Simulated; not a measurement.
# Mo: a changed input and its effect

System: Mo (Cmmm, 1 atom in the cell).
Method of run A: DFT, PBEsol, plane waves, PAW, no spin polarisation.

The structure derives from a Materials Project entry. Text and figures count atoms from 1; the logs count them from 0 in places.

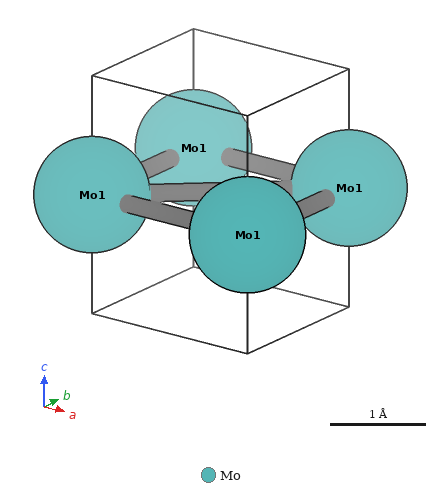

The structure (ball-and-stick view of the cell of the calculation, seen slightly off an axis; atoms are numbered from 1 in the order of the input). Near neighbours in the crystal (not all of them lie inside the picture): Mo has 8 Mo at 2.56 to 2.73 Å.

The input, run A:
```yaml
crystal:
  lattice:
    - [2.7081552932, 0.0, 0.0]
    - [-1.3540776466, 2.3690214963, 0.0]
    - [0.0, 0.0, 2.5551807]
  atoms:
    - { symbol: Mo, position: [0.0, 0.0, 0.5] }
basis:
  ecutwfc: 420
kpoints:
  mp_grid: { grid: [18, 18, 18], shift: [0.5, 0.5, 0.5] }
hamiltonian:
  xc: pbesol
scf:
  occupations: { method: gaussian, width: 0.15 }
  n_extra_bands: 4
output:
  forces: true
  eigenvalues: true
  stress: true
```

Launched with:
```bash
dft run input.yaml --threads 1 --pin off --max-ram 2560MiB --backend cpu --events-out ev --progress --plain --runs-dir out
```

Hardware: 1 thread of AMD EPYC (Zen 5), 64 GiB of memory available, shared host.

Output, shortened to warnings, some set-up lines, iterations and results (run A):
```
Warning: crystal.symmetry: narrowed to the stabiliser of the k-point mesh — unitary ops 8 → 4; excluded 4 operations that carry a point of the 18×18×18 mesh (shift [0.5, 0.5, 0.5]) off the mesh (the run samples exactly the mesh kpoints.mp_grid names, as under crystal.symmetry.detect: false, and its converged state has the mesh's symmetry, not the crystal's; ε∞, the Born charges and the force …
Basis set: ecut = 420 eV, 323 PW (Γ), exchange–correlation on 40×40×36 points (8 copies of the dense FFT grid, shifted against one another)
Symmetry: 4 space group operations
k-points: 1458 of 5832
Initial density: superposition of atomic densities (neutral atoms: chi_scale 0, normalization atom), corrected by the library's trained network
[...]
SCF iter   1: F=—  HF=-4896.556824 eV  |F-HF|=—  |Δ(HF+E_count)|=         —  Δρ=7.97e-3  dr2=7.77e-3  ethr=1.77e-3  ⟨swp⟩=5.0  Hψ=89844  notcnv=0
SCF iter   2: F=—  HF=-4896.554314 eV  |F-HF|=—  |Δ(HF+E_count)|=   2.51e-3  Δρ=3.76e-3  dr2=1.75e-3  ethr=5.55e-5  ⟨swp⟩=1.5  Hψ=30053  notcnv=0
SCF iter   3: F=—  HF=-4896.553713 eV  |F-HF|=—  |Δ(HF+E_count)|=   6.02e-4  Δρ=3.93e-4  dr2=1.49e-5  ethr=1.25e-5  ⟨swp⟩=2.9  Hψ=25182  notcnv=0
SCF iter   4: F=—  HF=-4896.553716 eV  |F-HF|=—  |Δ(HF+E_count)|=   3.33e-6  Δρ=1.31e-4  dr2=2.49e-6  ethr=1.07e-7  ⟨swp⟩=2.1  Hψ=26093  notcnv=0
SCF iter   5: F=-4896.553716 eV  HF=-4896.553716 eV  |F-HF|=1.20e-8  |Δ(HF+E_count)|=   4.10e-7  Δρ=2.55e-5  dr2=4.12e-8  ethr=1.78e-8  ⟨swp⟩=2.4  Hψ=23694  notcnv=0
SCF iter   6: F=-4896.553716 eV  HF=-4896.553716 eV  |F-HF|=1.01e-9  |Δ(HF+E_count)|=   2.07e-8  Δρ=3.57e-6  dr2=1.09e-9  ethr=2.94e-10  ⟨swp⟩=2.1  Hψ=57093  notcnv=0
SCF 1 converged in 6 iterations: F = -4896.553716 eV  dr2 = 1.09e-9
SCF converged after 6 iterations
Free energy (F): -4896.553716 eV
Harris-Foulkes:  -4896.553716 eV  (|F-HF|=1.01e-9)
Internal energy: -4896.542797 eV  (E = F + TS)
E sigma→0 (E₀):  -4896.548256 eV
Entropy (-TS):   -0.010919 eV (-10.919 meV/atom)
Fermi energy:    19.744690 eV
--- Per-component energies (eV) ---
  E_band       = -70.175319
  E_kinetic    = 442.156969
  E_local      = -854.812996  (includes V_loc(G=0)·N_el)
  E_nonlocal   = 146.408629
  E_hartree    = 285.081990
  E_xc         = -182.083875
  E_vxc        = -228.067965  (∫ρ·V_xc dr)
  E_paw        = -3144.438645  (= ΣΔE_a)
  E_vpaw       = -146.024922  (= ΣTr[D̂ρ^β])
  E_aug_tail   = 0.000038  (compensation charges beyond the density's cutoff)
  E_ewald      = -1589.064206
  E_core_change = 0.209299  (= ΣΔE_core)
  E_smearing   = -0.010919  (= −TS)
  E_closure    = 0.000000  (closes the sum)
  Σ components = -4896.553716   (vs F -4896.553716, Δ=0.00e0)
--- Forces (eV/Å), atoms counted from 1 ---
  atom   1  Mo     0.00000000     0.00000000     0.00000000
  max |Σ_I F_I| component: 0.00e0 eV/Å
--- Stress (GPa, compression-positive) ---
        1.719103      -0.027318       0.000000
       -0.027318       2.217791       0.000000
        0.000000       0.000000      -9.673961
  P = ⅓ Tr σ = -1.9124 GPa (-19.124 kbar)
```

For run B the input was changed thus:
```diff
-  mp_grid: { grid: [18, 18, 18], shift: [0.5, 0.5, 0.5] }
+  mp_grid: { grid: [18, 18, 18] }
-  n_extra_bands: 4
```

What does this change do to the results?

The free energy of run B is 5.6 meV per atom lower, which comes mainly from the change of mesh; a solver setting shouldn't move a converged energy. The pressure goes from −1.91 to −1.51 GPa. The number of SCF iterations is the same. The irreducible k-points go from 1458 to 910. On the same kind of shared host run B took about 0.59 times as long.

Output, shortened to warnings, some set-up lines, iterations and results (run B):
```
Basis set: ecut = 420 eV, 323 PW (Γ), exchange–correlation on 40×40×36 points (8 copies of the dense FFT grid, shifted against one another)
Symmetry: 8 space group operations
k-points: 910 of 5832
Initial density: superposition of atomic densities (neutral atoms: chi_scale 0, normalization atom), corrected by the library's trained network
[...]
SCF iter   1: F=—  HF=-4896.562861 eV  |F-HF|=—  |Δ(HF+E_count)|=         —  Δρ=8.52e-3  dr2=8.71e-3  ethr=1.77e-3  ⟨swp⟩=5.0  Hψ=55870  notcnv=0
SCF iter   2: F=—  HF=-4896.560031 eV  |F-HF|=—  |Δ(HF+E_count)|=   2.83e-3  Δρ=4.20e-3  dr2=2.11e-3  ethr=6.22e-5  ⟨swp⟩=1.4  Hψ=18428  notcnv=0
SCF iter   3: F=—  HF=-4896.559275 eV  |F-HF|=—  |Δ(HF+E_count)|=   7.56e-4  Δρ=4.83e-4  dr2=2.41e-5  ethr=1.51e-5  ⟨swp⟩=2.9  Hψ=15852  notcnv=0
SCF iter   4: F=—  HF=-4896.559274 eV  |F-HF|=—  |Δ(HF+E_count)|=   9.48e-7  Δρ=1.29e-4  dr2=2.48e-6  ethr=1.72e-7  ⟨swp⟩=2.1  Hψ=15778  notcnv=0
SCF iter   5: F=-4896.559274 eV  HF=-4896.559274 eV  |F-HF|=2.99e-8  |Δ(HF+E_count)|=   3.70e-7  Δρ=2.88e-5  dr2=8.75e-8  ethr=1.77e-8  ⟨swp⟩=2.7  Hψ=15229  notcnv=0
SCF iter   6: F=-4896.559274 eV  HF=-4896.559274 eV  |F-HF|=8.73e-11  |Δ(HF+E_count)|=   1.39e-9  Δρ=1.87e-6  dr2=1.46e-10  ethr=6.25e-10  ⟨swp⟩=2.6  Hψ=36557  notcnv=0
SCF 1 converged in 6 iterations: F = -4896.559274 eV  dr2 = 1.46e-10
SCF converged after 6 iterations
Free energy (F): -4896.559274 eV
Harris-Foulkes:  -4896.559274 eV  (|F-HF|=8.73e-11)
Internal energy: -4896.550005 eV  (E = F + TS)
E sigma→0 (E₀):  -4896.554640 eV
Entropy (-TS):   -0.009269 eV (-9.269 meV/atom)
Fermi energy:    19.697851 eV
--- Per-component energies (eV) ---
  E_band       = -70.241047
  E_kinetic    = 442.117415
  E_local      = -854.692132  (includes V_loc(G=0)·N_el)
  E_nonlocal   = 146.375250
  E_hartree    = 285.022195
  E_xc         = -182.090711
  E_vxc        = -228.076279  (∫ρ·V_xc dr)
  E_paw        = -3144.427154  (= ΣΔE_a)
  E_vpaw       = -146.009561  (= ΣTr[D̂ρ^β])
  E_aug_tail   = 0.000038  (compensation charges beyond the density's cutoff)
  E_ewald      = -1589.064206
  E_core_change = 0.209299  (= ΣΔE_core)
  E_smearing   = -0.009269  (= −TS)
  E_closure    = 0.000000  (closes the sum)
  Σ components = -4896.559274   (vs F -4896.559274, Δ=0.00e0)
--- Forces (eV/Å), atoms counted from 1 ---
  atom   1  Mo    -0.00000000     0.00000000     0.00000000
  max |Σ_I F_I| component: 9.86e-32 eV/Å
--- Stress (GPa, compression-positive) ---
        1.048626       0.000000       0.000000
        0.000000       1.966192       0.000000
        0.000000       0.000000      -7.555348
  P = ⅓ Tr σ = -1.5135 GPa (-15.135 kbar)
```

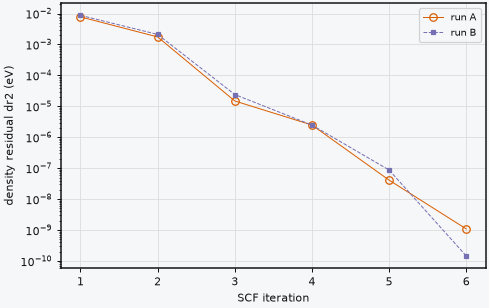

Convergence of the two runs: density residual dr2 against the SCF iteration. Run A takes 6 iterations in all, and run B takes 6.

The two runs side by side:

```csv
quantity,run A,run B
outcome,converged,converged
free energy per atom (eV),−4896.5537,−4896.5593
"energy per atom, smearing taken to zero (eV)",−4896.5483,−4896.5546
gap on the mesh (eV),0.00,0.00
pressure (GPa),−1.91,−1.51
largest force (eV/Å),0.000,0.000
SCF iterations,6,6
irreducible k-points,1458,910
plane waves at Γ,323,323
wall time (shared host),4.8 s,2.9 s
```

For run A: Warnings: the k-point mesh lowers the symmetry that the run can use.
